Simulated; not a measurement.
## Ge: 8 runs along one coordinate

System: Ge (1 atom in the cell).
Method: DFT PBEsol, scalar-relativistic, plane waves, PAW, no spin polarisation.

The 8 runs differ only in the geometry, by a strain of the cell at fixed fractional positions. Against run 5, the strain is εyy = −0.02 η, εyz = η and εzz = −0.02 η. The structure derives from a Materials Project entry.

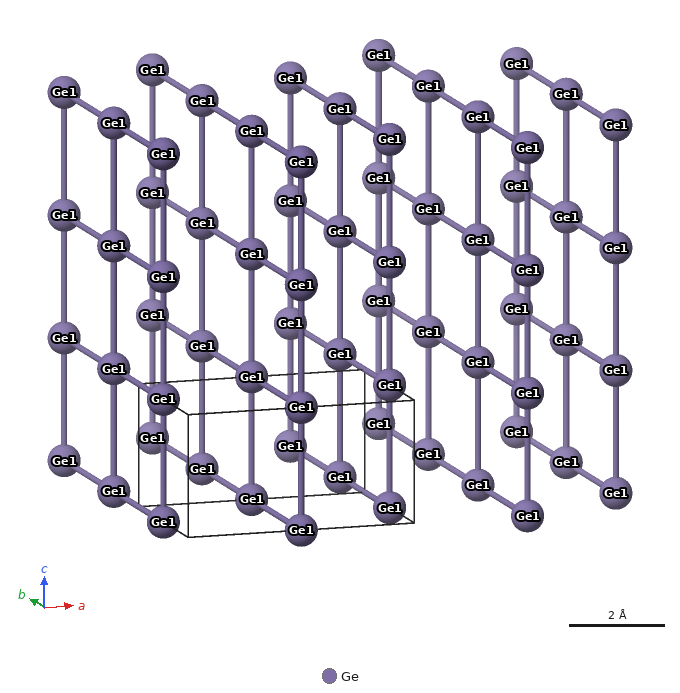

Figure 1. The structure of run 5 (ball-and-stick view of the cell 2 times as large as that of the calculation, set on its symmetry axes, repeated 2 × 3 × 3, seen slightly off an axis; atoms are numbered from 1 in the order of the input). An atom can appear more than once, as a periodic image.

**Input of run 5**
```yaml
crystal:
  lattice:
    - [1.397149, -2.600516, -0.048759675]
    - [1.397149, 2.600516, 0.048759675]
    - [0.0, 0.0505918312, 2.698231]
  atoms:
    - { symbol: Ge, position: [0.5, 0.5, 0.0] }
basis:
  ecutwfc: 420
kpoints:
  mp_grid: { grid: [20, 20, 18] }
hamiltonian:
  xc: pbesol
scf:
  occupations: { method: gaussian, width: 0.15 }
output:
  forces: true
  stress: true
  eigenvalues: true
```

Command:
```bash
dft run input.yaml --threads 1 --pin off --max-ram 2560MiB --backend cpu --events-out ev --progress --plain --runs-dir out
```

Run 2 differs from it as follows:
```diff
-    - [1.397149, -2.600516, -0.048759675]
-    - [1.397149, 2.600516, 0.048759675]
-    - [0.0, 0.0505918312, 2.698231]
+    - [1.397149, -2.600516, 0.0650129]
+    - [1.397149, 2.600516, -0.0650129]
+    - [0.0, -0.067455775, 2.698231]
```

**Results, with one run withheld**

```tsv
run	strain parameter η (%)	free energy per atom, from the lowest run given (meV)	pressure (GPa)
1	−6.8774	17.86	−3.83
2	−4.3765	?	?
3	−1.2504	0.00	−4.09
4	−0.6252	0.77	−4.08
5	0.0000	2.13	−4.06
6	1.2504	6.75	−4.01
7	1.8757	9.98	−3.96
8	2.5009	13.71	−3.90
```

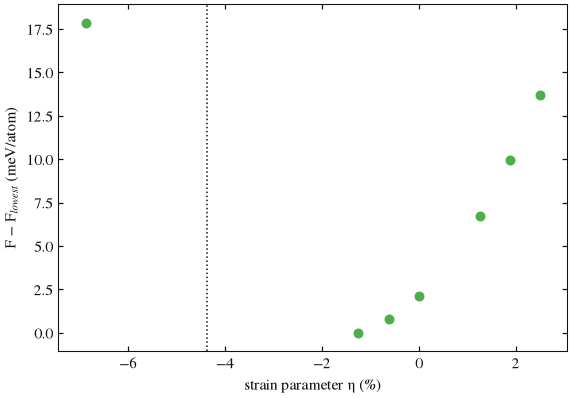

Figure 2. Free energy per atom of the runs given; the dotted line marks run 2.

Fit the runs given and predict run 2.

A cubic polynomial in the coordinate, fitted to the 7 runs given, misses them by at most 0.05 meV per atom. With x = η + 0.4466, it reads F = 1.1174 + 2.0244 x + 0.7515 x² + 0.0049507 x³ (meV per atom). At run 2 it gives 4.47 meV per atom, and the run itself gives 4.12. The fit has its minimum at η = −1.8119 %.

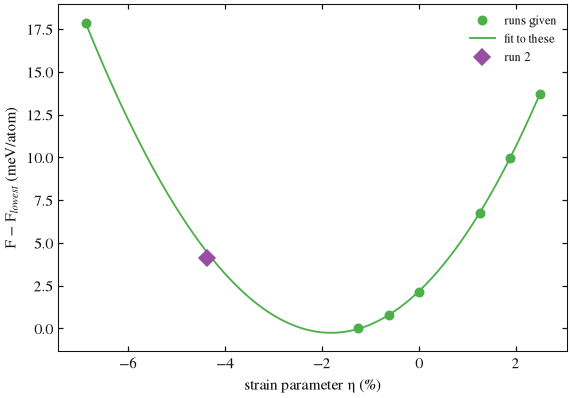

Figure 3. The fit and the withheld run.

**Output, shortened to warnings, some set-up lines, iterations and results (run 2)**
```
Basis set: ecut = 420 eV, 391 PW (Γ), exchange–correlation on 40×40×40 points (8 copies of the dense FFT grid, shifted against one another)
Symmetry: 4 space group operations
k-points: 1902 of 7200
Initial density: superposition of atomic densities (neutral atoms: chi_scale 0, normalization atom), corrected by the library's trained network
[...]
SCF iter   1: F=—  HF=-4253.293982 eV  |F-HF|=—  |Δ(HF+E_count)|=         —  Δρ=2.04e-3  dr2=4.40e-4  ethr=1.77e-3  ⟨swp⟩=5.0  Hψ=117004  notcnv=0
SCF iter   2: F=—  HF=-4253.293550 eV  |F-HF|=—  |Δ(HF+E_count)|=   4.32e-4  Δρ=1.05e-3  dr2=1.58e-4  ethr=3.14e-6  ⟨swp⟩=2.0  Hψ=47617  notcnv=0
SCF iter   3: F=—  HF=-4253.293543 eV  |F-HF|=—  |Δ(HF+E_count)|=   6.69e-6  Δρ=3.16e-4  dr2=1.44e-5  ethr=1.13e-6  ⟨swp⟩=1.0  Hψ=20717  notcnv=0
SCF iter   4: F=—  HF=-4253.293533 eV  |F-HF|=—  |Δ(HF+E_count)|=   1.02e-5  Δρ=3.87e-5  dr2=1.13e-7  ethr=1.03e-7  ⟨swp⟩=2.0  Hψ=33964  notcnv=0
SCF iter   5: F=-4253.293533 eV  HF=-4253.293533 eV  |F-HF|=1.57e-8  |Δ(HF+E_count)|=   8.66e-8  Δρ=9.08e-6  dr2=8.76e-9  ethr=8.09e-10  ⟨swp⟩=2.0  Hψ=34039  notcnv=0
SCF iter   6: F=-4253.293533 eV  HF=-4253.293533 eV  |F-HF|=2.18e-11  |Δ(HF+E_count)|=   5.86e-9  Δρ=9.99e-7  dr2=6.75e-11  ethr=6.25e-11  ⟨swp⟩=1.3  Hψ=65339  notcnv=0
SCF 1 converged in 6 iterations: F = -4253.293533 eV  dr2 = 6.75e-11
SCF converged after 6 iterations
Free energy (F): -4253.293533 eV
Harris-Foulkes:  -4253.293533 eV  (|F-HF|=2.18e-11)
Internal energy: -4253.289156 eV  (E = F + TS)
E sigma→0 (E₀):  -4253.291345 eV
Entropy (-TS):   -0.004377 eV (-4.377 meV/atom)
Fermi energy:    10.249176 eV
--- Per-component energies (eV) ---
  E_band       = -123.458324
  E_kinetic    = 110.255298
  E_local      = -2189.378211  (includes V_loc(G=0)·N_el)
  E_nonlocal   = 417.488102
  E_hartree    = 955.490444
  E_xc         = -74.845326
  E_vxc        = -64.480865  (∫ρ·V_xc dr)
  E_paw        = -1976.438748  (= ΣΔE_a)
  E_vpaw       = -308.323429  (= ΣTr[D̂ρ^β])
  E_aug_tail   = 0.000322  (compensation charges beyond the density's cutoff)
  E_ewald      = -1496.778974
  E_core_change = 0.917936  (= ΣΔE_core)
  E_smearing   = -0.004377  (= −TS)
  E_closure    = -0.000000  (closes the sum)
  Σ components = -4253.293533   (vs F -4253.293533, Δ=0.00e0)
--- Forces (eV/Å), atoms counted from 1 ---
  atom   1  Ge     0.00000000     0.00000000     0.00000000
  max |Σ_I F_I| component: 0.00e0 eV/Å
--- Stress (GPa, compression-positive) ---
       -3.318848       0.000000       0.000000
        0.000000      -4.806388       1.626109
        0.000000       1.626109      -3.997606
  P = ⅓ Tr σ = -4.0409 GPa (-40.409 kbar)
```

Time and hardware: 8 timed runs behind this (PBEsol single point) took 41 to 47 s of wall time each (median 46 s), on one thread of Intel Xeon at 2.5 GHz (Skylake/Cascade Lake). The hosts were shared with other jobs. The program was a development build.
